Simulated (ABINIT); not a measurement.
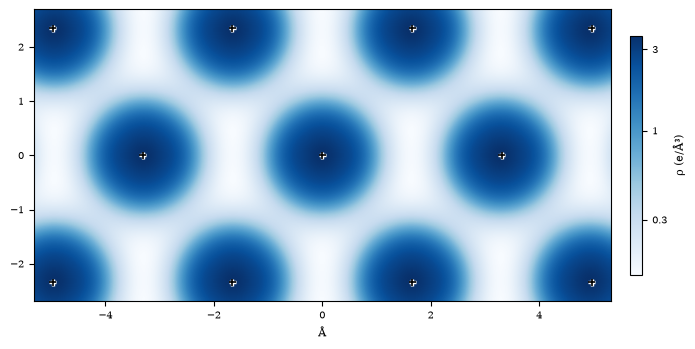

The valence electron density on a plane through atoms (crosses mark nuclei in the plane).

Computed with ABINIT, Kohn-Sham DFT of a periodic cell, PBE, JTH PAW PBE v2.0.

Candidates:
A. ZrSeS, a = 3.75 Å, b = 3.75 Å, c = 6.23 Å, α = 90.00°, β = 90.00°, γ = 120.00°. Space group P1; a cell that goes back to a database of computed crystals (as listed there, or changed since), not necessarily the ambient phase; not relaxed (largest force 0.4 eV/Å).
B. Au, a = 3.31 Å, b = 3.31 Å, c = 3.31 Å, α = 90.00°, β = 90.00°, γ = 90.00°. Space group Im-3m; a cell that goes back to a database of computed crystals (as listed there, or changed since), not necessarily the ambient phase.
C. HfO2, a = 3.62 Å, b = 3.62 Å, c = 3.62 Å, α = 60.00°, β = 60.00°, γ = 60.00°. Space group P1; not relaxed (largest force 0.4 eV/Å); computed pressure about −5 GPa in this cell.

Which system is this?

Answer. Candidate B: Au on the (011) plane of the conventional cell, which holds Au. Au–Au (2.87 Å): the density is about 0.28 e/Å³ at the midpoint.

Cost: 3 timed runs behind this (PBE single point) took 19 s to 3.5 min of wall time each, on one thread of Arm Neoverse V1 or Arm Neoverse V2. Launch command: `abinit run.abi > log 2>&1`. The hosts were shared, so the times are rough.
